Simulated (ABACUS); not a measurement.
**Run report: AgBr, band-structure run (part 1 of 2)**

System: AgBr (Fm-3m, 2 atoms in the cell).
Method: Kohn-Sham DFT of a periodic cell, PBE, PseudoDojo NC SR 0.5 PBE standard, no spin polarisation (ABACUS 3.10.1).

The structure derives from an entry of the Crystallography Open Database.

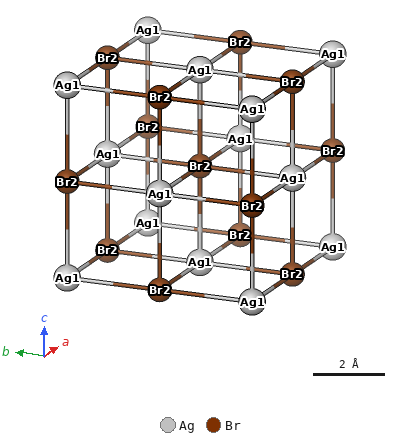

Fig. 1: The structure as given in the input (ball-and-stick view of the cell 4 times as large as that of the calculation, set on its symmetry axes, seen at an oblique angle; atoms are numbered from 1 in the order of the input). Near neighbours in the crystal (not all of them lie inside the picture): Ag has 6 Br at 2.87 Å; Br has 6 Ag at 2.87 Å.

**Input**
```
INPUT_PARAMETERS
suffix              AgBr
calculation         scf
basis_type          lcao
pseudo_dir          ./
orbital_dir         ./
symmetry            1
dft_functional      pbe
ecutwfc             100
pseudo_rcut         10
nspin               1
nbands              23
ks_solver           scalapack_gvx
smearing_method     fd
smearing_sigma      0.00367493
scf_thr             1e-07
scf_nmax            100
mixing_type         broyden
mixing_beta         0.7
cal_force           1
cal_stress          1
out_mul             1
out_chg             1
out_pot             2
out_elf             1
```

**File STRU**
```
ATOMIC_SPECIES
Ag 107.8682 Ag.upf
Br 79.9040 Br.upf

NUMERICAL_ORBITAL
Ag_confined-atom_7au_3s2p2d1f.orb
Br_confined-atom_7au_2s2p1d.orb

LATTICE_CONSTANT
1.8897261246

LATTICE_VECTORS
0.0000000000 2.8701500000 2.8701500000
2.8701500000 0.0000000000 2.8701500000
2.8701500000 2.8701500000 0.0000000000

ATOMIC_POSITIONS
Cartesian

Ag
0.0
1
0.0000000000 0.0000000000 0.0000000000 1 1 1

Br
0.0
1
2.8701500000 2.8701500000 2.8701500000 1 1 1
```

**File KPT**
```
K_POINTS
0
Gamma
7 7 7 0 0 0
```

Run on 4 threads of AMD EPYC (Zen 4), 16 GiB of memory available, shared host.

Run as:
```bash
OMP_NUM_THREADS=1 mpirun -np 4 abacus > log
```

**Output**
```
ABACUS v3.10.1

               Atomic-orbital Based Ab-initio Computation at UStc

 ------------------------------------------------------------------------------------

 READING GENERAL INFORMATION
                           global_out_dir = OUT.AgBr/
                           global_in_card = INPUT
                               pseudo_dir = ./
                              orbital_dir = ./
                                    DSIZE = 4
                                    GSIZE = 1

 READING UNITCELL INFORMATION
                                    ntype = 2
                  lattice constant (Bohr) = 1.88973
              lattice constant (Angstrom) = 1

 READING ATOM TYPE 1
                               atom label = Ag
                      L=0, number of zeta = 3
                      L=1, number of zeta = 2
                      L=2, number of zeta = 2
                      L=3, number of zeta = 1
             number of atom for this type = 1

 READING ATOM TYPE 2
                               atom label = Br
                      L=0, number of zeta = 2
                      L=1, number of zeta = 2
                      L=2, number of zeta = 1
             number of atom for this type = 1

                        TOTAL ATOM NUMBER = 2
CARTESIAN COORDINATES ( UNIT =       1.889726124600 Bohr ).
    atom                   x                   y                   z     mag                  vx                  vy                  vz
tauc_Ag1            0.0000000000        0.0000000000        0.0000000000  0.0000        0.0000000000        0.0000000000        0.0000000000
tauc_Br1            2.8701500000        2.8701500000        2.8701500000  0.0000        0.0000000000        0.0000000000        0.0000000000

                          Volume (Bohr^3) = 319.11
                             Volume (A^3) = 47.2872

 Lattice vectors: (Cartesian coordinate: in unit of a_0)
                   +0            +2.87015            +2.87015
             +2.87015                  +0            +2.87015
             +2.87015            +2.87015                  +0
 Reciprocal vectors: (Cartesian coordinate: in unit of 2 pi/a_0)
            -0.174207           +0.174207           +0.174207
            +0.174207           -0.174207           +0.174207
            +0.174207           +0.174207           -0.174207
 The esolver type has been set to : ksdft_lcao

                PAO radial cut off (Bohr) = 10

 Read in pseudopotential file is Ag.upf
                     pseudopotential type = NC
          exchange-correlation functional = PBE
                 nonlocal core correction = 1
                        valence electrons = 19
                                     lmax = 2
                           number of zeta = 4
                     number of projectors = 6
                           L of projector = 0
                           L of projector = 0
                           L of projector = 1
                           L of projector = 1
                           L of projector = 2
                           L of projector = 2
                PAO radial cut off (Bohr) = 10

 Read in pseudopotential file is Br.upf
                     pseudopotential type = NC
          exchange-correlation functional = PBE
                 nonlocal core correction = 1
                        valence electrons = 7
                                     lmax = 2
                           number of zeta = 2
                     number of projectors = 6
                           L of projector = 0
                           L of projector = 0
                           L of projector = 1
                           L of projector = 1
                           L of projector = 2
                           L of projector = 2
     initial pseudo atomic orbital number = 14

 SETUP THE ELECTRONS NUMBER
            electron number of element Ag = 19
      total electron number of element Ag = 19
            electron number of element Br = 7
      total electron number of element Br = 7
            AUTOSET number of electrons:  = 26
                           occupied bands = 13
                                   NLOCAL = 39
                                   NBANDS = 23
                                   NBANDS = 23
                                   NLOCAL = 39

%%%%%%%%%%%%%%%%%%%%%%%%%%%%%%%%%%%%%%%%%%%%%%%%%%%%%%%%%%%%%%%%%%%%%%%%%%%%%%%%%%%%%%%%%%%%%%%%%%%%%%%%%%
 Warning: the number of valence electrons in pseudopotential > 11 for Ag: [Kr] 4d10 5s1
 Pseudopotentials with additional electrons can yield (more) accurate outcomes, but may be less efficient.
 If you're confident that your chosen pseudopotential is appropriate, you can safely ignore this warning.
%%%%%%%%%%%%%%%%%%%%%%%%%%%%%%%%%%%%%%%%%%%%%%%%%%%%%%%%%%%%%%%%%%%%%%%%%%%%%%%%%%%%%%%%%%%%%%%%%%%%%%%%%%

 SETUP THE PLANE WAVE BASIS
 energy cutoff for charge/potential (unit:Ry) = 400
            fft grid for charge/potential = [ 50, 50, 50 ]
                        fft grid division = [ 5, 5, 5 ]
        big fft grid for charge/potential = [ 10, 10, 10 ]
                                     nbxx = 300
                                     nrxx = 37500

 SETUP PLANE WAVES FOR CHARGE/POTENTIAL
                    number of plane waves = 43215
                         number of sticks = 1627

 PARALLEL PW FOR CHARGE/POTENTIAL
     PROC   COLUMNS(POT)             PW
        1            407          10805
        2            407          10805
        3            407          10803
        4            406          10802
 --------------- sum -------------------
        4           1627          43215
                            number of |g| = 397
                                  max |g| = 36.1749
                                  min |g| = 0.242784

----------- Double Check Mixing Parameters Begin ------------
mixing_type: broyden
mixing_beta: 0.7
mixing_gg0: 1
mixing_gg0_min: 0.1
mixing_ndim: 8
----------- Double Check Mixing Parameters End ------------

 LATTICE VECTORS: (CARTESIAN COORDINATE: IN UNIT OF A0)
                   +0            +2.87015            +2.87015
             +2.87015                  +0            +2.87015
             +2.87015            +2.87015                  +0
                       right hand lattice = 1
                                   NORM_A = 4.05901
                                   NORM_B = 4.05901
                                   NORM_C = 4.05901
                           ALPHA (DEGREE) = 60
                           BETA  (DEGREE) = 60
                           GAMMA (DEGREE) = 60

 The lattice vectors have been changed (STRU_SIMPLE.cif)

(for optimal symmetric configuration:)
                             BRAVAIS TYPE = 3
                     BRAVAIS LATTICE NAME = 03. Cubic F (face-centered)
                                    ibrav = 3
                                    IBRAV = 3
                                  BRAVAIS = FACE CENTERED CUBIC
                       LATTICE CONSTANT A = 5.7403
Original cell was already a primitive cell.
                        ROTATION MATRICES = 48
              PURE POINT GROUP OPERATIONS = 48
                   SPACE GROUP OPERATIONS = 48
                              POINT GROUP = O_h
               POINT GROUP IN SPACE GROUP = O_h

 SETUP K-POINTS
                                    nspin = 1
                   Input type of k points = Monkhorst-Pack(Gamma)
                                   nkstot = 343
                       right hand lattice = 1
(for reciprocal lattice: )
                             BRAVAIS TYPE = 2
                     BRAVAIS LATTICE NAME = 02. Cubic I (body-centered)
                                    ibrav = 2
                       right hand lattice = 1
(for k-lattice: )
                             BRAVAIS TYPE = 2
                     BRAVAIS LATTICE NAME = 02. Cubic I (body-centered)
                                    ibrav = 2
                       right hand lattice = 1
                        ROTATION MATRICES = 48
                               nkstot_ibz = 20
K-POINTS REDUCTION ACCORDING TO SYMMETRY
     IBZ    DIRECT_X    DIRECT_Y    DIRECT_Z  WEIGHT  ibz2bz
       1  0.00000000  0.00000000  0.00000000  0.0029       0
       2  0.14285714  0.14285714  0.14285714  0.0233       1
       3  0.28571429  0.28571429  0.28571429  0.0233       2
       4  0.42857143  0.42857143  0.42857143  0.0233       3
       5  0.14285714  0.14285714  0.00000000  0.0175       8
       6  0.28571429  0.14285714  0.28571429  0.0700       9
       7  0.42857143  0.28571429  0.42857143  0.0700      10
       8 -0.42857143  0.42857143  0.42857143  0.0700      11
       9  0.42857143  0.28571429  0.28571429  0.0700      12
      10  0.28571429  0.14285714  0.14285714  0.0350      13
      11  0.28571429  0.28571429  0.00000000  0.0175      16
      12  0.42857143  0.42857143  0.14285714  0.0700      17
      13 -0.28571429  0.42857143  0.42857143  0.0700      18
      14 -0.42857143  0.28571429  0.28571429  0.0350      19
      15  0.42857143  0.42857143  0.00000000  0.0175      24
      16 -0.14285714  0.42857143  0.42857143  0.0350      25
      17  0.42857143  0.28571429  0.14285714  0.0700      66
      18 -0.42857143  0.42857143  0.28571429  0.1399      67
      19 -0.42857143  0.42857143  0.14285714  0.0700      74
      20 -0.28571429  0.42857143  0.28571429  0.0700      75

                               nkstot now = 20
[... K-POINTS DIRECT COORDINATES: 20 rows ...]

           k-point number in this process = 20
       minimum distributed K point number = 20
[... stars of the k points ...]

[... K-POINTS CARTESIAN COORDINATES: 20 rows ...]

[... K-POINTS DIRECT COORDINATES: 20 rows ...]

 SETUP PLANE WAVES FOR WAVE FUNCTIONS
     energy cutoff for wavefunc (unit:Ry) = 100
              fft grid for wave functions = [ 50, 50, 50 ]
                    number of plane waves = 6855
                         number of sticks = 475

 PARALLEL PW FOR WAVE FUNCTIONS
     PROC   COLUMNS(POT)             PW
        1            119           1715
        2            118           1712
        3            119           1714
        4            119           1714
 --------------- sum -------------------
        4            475           6855

 SET NONLOCAL PSEUDOPOTENTIAL PROJECTORS
 SET NONLOCAL PSEUDOPOTENTIAL PROJECTORS
 max number of nonlocal projetors among all species is 6

 -------------------------------------------
 SELF-CONSISTENT
 -------------------------------------------

 SETUP SEARCHING RADIUS FOR PROGRAM TO SEARCH ADJACENT ATOMS
                  longest orb rcut (Bohr) = 7
   longest nonlocal projector rcut (Bohr) = 1.94
                     search radius (Bohr) = 17.9
              searching radius is (Bohr)) = 17.9
         searching radius unit is (Bohr)) = 1.89
                         PeriodicBoundary = 1
                        Radius(unit:lat0) = 9.46
                                   glayer = [ 4, 4, 4 ]
                             glayer_minus = [ 3, 3, 3 ]

Find the coordinate range of the input atom(unit:lat0).
                                  min_tau = [ -17.2, -17.2, -17.2 ]
                                  max_tau = [ 20.1, 20.1, 20.1 ]
                                BoxNumber = [ 7, 7, 7 ]

 SETUP EXTENDED REAL SPACE GRID FOR GRID INTEGRATION
                          real space grid = [ 50, 50, 50 ]
                 big cell numbers in grid = [ 10, 10, 10 ]
             meshcell numbers in big cell = [ 5, 5, 5 ]
                        extended fft grid = [ 12, 12, 12 ]
                dimension of extened grid = [ 35, 35, 35 ]
                            UnitCellTotal = 125
              Atom number in sub-FFT-grid = 2
    Local orbitals number in sub-FFT-grid = 39
                                ParaV.nnr = 18906
                                 init_chg = atomic

 LCAO ALGORITHM --------------- ION=   1  ELEC=   1--------------------------------

 Density error is 0.0224695983186
----------------------------------------------------------
     Energy           Rydberg                 eV
----------------------------------------------------------
 E_KohnSham     -341.5344373142      -4646.8144106972
 E_Harris       -343.3637043772      -4671.7028659176
 E_Fermi        0.6413515280         8.7260352014
----------------------------------------------------------

 LCAO ALGORITHM --------------- ION=   1  ELEC=   2--------------------------------

 Density error is 0.0120110505666
----------------------------------------------------------
     Energy           Rydberg                 eV
----------------------------------------------------------
 E_KohnSham     -341.5421043528      -4646.9187261082
 E_Harris       -340.2953862444      -4629.9562560342
 E_Fermi        0.6348310832         8.6373199988
----------------------------------------------------------

 LCAO ALGORITHM --------------- ION=   1  ELEC=   3--------------------------------

 Density error is 0.00483465382601
----------------------------------------------------------
     Energy           Rydberg                 eV
```
